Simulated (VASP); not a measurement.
## A series of single points on PNO

System: PNO (6 atoms in the cell).
Method: Kohn-Sham DFT of a periodic cell, PBE, VASP PAW PBE potentials, recommended, no spin polarisation (VASP 6.6.1).

The 7 runs differ only in the geometry, by an even scaling of the cell at fixed fractional positions. The structure derives from a Materials Project entry.

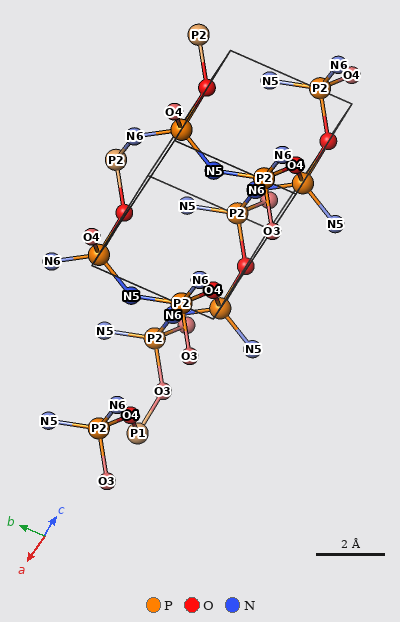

Figure 1. The structure of run 4 (ball-and-stick view of the cell of the calculation, repeated 2 × 1 × 1, seen at an oblique angle; neighbours outside the cell are drawn fainter; atoms are numbered from 1 in the order of the input).

### INCAR of run 4
```
SYSTEM = PNO
PREC = Accurate
ENCUT = 520
EDIFF = 1E-7
ISMEAR = -1
SIGMA = 0.05
LREAL = .False.
LASPH = .True.
NELM = 100
ALGO = Normal
ISIF = 2
LWAVE = .False.
LCHARG = .False.
GGA = PE
NBANDS = 25
```

### KPOINTS of run 4
```
Automatic mesh
0
Gamma
  7 7 8
  0 0 0
```

### POSCAR of run 4
```
PNO
1.0
    3.2780022540     -3.2861133804      0.0000000000
    3.2780022540      3.2861133804      0.0000000000
   -3.0285518603      0.0000000000      3.4888659548
P O N
2 2 2
Direct
    0.2695904000      0.9896860800      0.4998329100
    0.9896860800      0.2695904000      0.9998329100
    0.1169103900      0.9992224800      0.7497997800
    0.9992224800      0.1169103900      0.2497997800
    0.2571352700      0.6174553800      0.2503673100
    0.6174553800      0.2571352700      0.7503673100
```

Command:
```bash
cat potpaw_PBE.64/P/POTCAR potpaw_PBE.64/O/POTCAR potpaw_PBE.64/N/POTCAR > POTCAR
mpirun -np 1 vasp_std > vasp.out
```

Lattice vectors (Å) and fractional positions of run 4:
```
   3.278002   -3.286113    0.000000
   3.278002    3.286113    0.000000
  -3.028552    0.000000    3.488866
P   0.269590  0.989686  0.499833
P   0.989686  0.269590  0.999833
O   0.116910  0.999222  0.749800
O   0.999222  0.116910  0.249800
N   0.257135  0.617455  0.250367
N   0.617455  0.257135  0.750367
```

Run 6 has the same physical settings and fractional positions; its lattice vectors (Å) are:
```
   3.321139   -3.329357    0.000000
   3.321139    3.329357    0.000000
  -3.068406    0.000000    3.534777
```

### Results, with one run withheld

| run | volume per atom (Å³) | free energy per atom, from the lowest run given (meV) | pressure (GPa) | gap on the mesh (eV) |
| --- | --- | --- | --- | --- |
| 1 | 11.776 | 73.18 | 21.78 | 5.39 |
| 2 | 12.026 | 43.20 | 16.19 | 5.32 |
| 3 | 12.277 | 21.55 | 11.15 | 5.26 |
| 4 | 12.527 | 7.40 | 6.61 | 5.20 |
| 5 | 12.778 | 0.00 | 2.52 | 5.14 |
| 6 | 13.028 | ? | ? | ? |
| 7 | 13.279 | 2.83 | −4.47 | 5.01 |

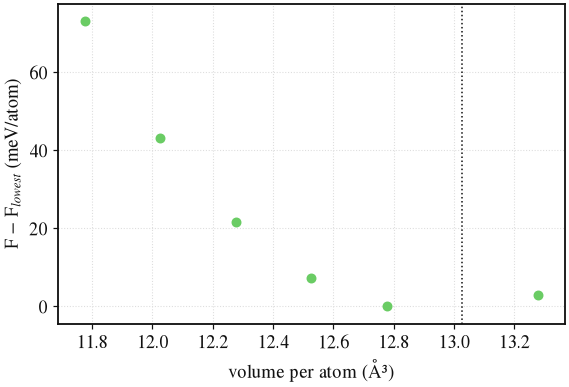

Figure 2. Free energy per atom of the runs given; the dotted line marks run 6.

Estimate the energy of run 6 from the others.

A cubic polynomial in V^(−2/3) (the Birch–Murnaghan form), fitted to the 6 runs given, misses them by at most 0.03 meV per atom. With x = V^(−2/3) − 0.18638 Å⁻², it reads F = 12.155 + 5341.5 x + 5.2488e+05 x² + 6.5715e+05 x³ (meV per atom). At run 6 it gives −1.32 meV per atom, and the run itself gives −1.32. The slope of the fit gives a pressure −dF/dV of −0.96 GPa there, and the run prints −1.16 GPa. The two needn't agree exactly: the fit is approximate, and the printed stress carries an error of its own. The fit has its minimum at 12.960 Å³ per atom, where V d²F/dV² gives 186 GPa. Cell shape and fractional positions are held, so this is the stiffness under even scaling; the relaxed bulk modulus wasn't computed. The gap on the mesh goes, without turning, from 5.39 eV in run 1 to 5.01 eV in run 7; run 6 has 5.07 eV. These are gaps of this functional on this mesh, which can miss the band edges; they aren't the measured gap.

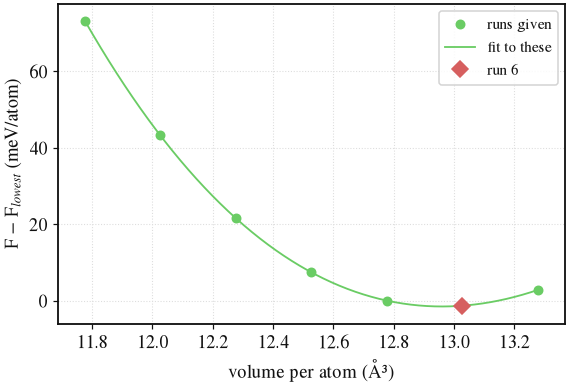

Figure 3. The fit and the withheld run.

### OSZICAR and lines of OUTCAR (run 6)
```
N       E                     dE             d eps       ncg     rms          rms(c)
DAV:   1     0.165045956210E+03    0.16505E+03   -0.16217E+04  5800   0.117E+03
DAV:   2    -0.401978435657E+02   -0.20524E+03   -0.19620E+03  7846   0.273E+02
DAV:   3    -0.507189098218E+02   -0.10521E+02   -0.10458E+02  7788   0.635E+01
DAV:   4    -0.508331991036E+02   -0.11429E+00   -0.11419E+00  7076   0.747E+00
DAV:   5    -0.508350127751E+02   -0.18137E-02   -0.18131E-02  7747   0.897E-01    0.266E+01
DAV:   6    -0.441620398110E+02    0.66730E+01   -0.17589E+01  7148   0.263E+01    0.128E+01
DAV:   7    -0.441953457177E+02   -0.33306E-01   -0.16327E+00  7698   0.745E+00    0.426E+00
DAV:   8    -0.441753010586E+02    0.20045E-01   -0.82534E-02  7006   0.195E+00    0.161E+00
DAV:   9    -0.441739443350E+02    0.13567E-02   -0.16366E-02  7744   0.108E+00    0.243E-01
DAV:  10    -0.441745902665E+02   -0.64593E-03   -0.20079E-03  6907   0.322E-01    0.176E-01
DAV:  11    -0.441747962909E+02   -0.20602E-03   -0.28873E-04  7072   0.145E-01    0.462E-02
DAV:  12    -0.441748268538E+02   -0.30563E-04   -0.51311E-05  7307   0.624E-02    0.147E-02
DAV:  13    -0.441748319206E+02   -0.50668E-05   -0.10018E-05  6800   0.215E-02    0.104E-02
DAV:  14    -0.441748318723E+02    0.48316E-07   -0.65122E-07  7638   0.702E-03
   1 F= -.44174832E+02 E0= -.44174832E+02  d E =-.197871E-10
[... from OUTCAR:]
  free energy    TOTEN  =       -44.17483187 eV
  energy without entropy =      -44.17483187  energy(sigma->0) =      -44.17483187
 E-fermi :   3.2445     XC(G=0):  -9.1559     alpha+bet : -9.7882
  free  energy   TOTEN  =       -44.1748318723 eV
  energy  without entropy=      -44.1748318723  energy(sigma->0) =      -44.17483187
```

Wall times with 6 atoms in the input: PBE equation of state (6 runs), 3.2 to 4.8 min each; PBE single point, 3.9 min. They ran on one MPI rank of AMD EPYC 7R13 (Zen 3). Each time covers all that its run computed. The hosts were shared, so the times are rough.
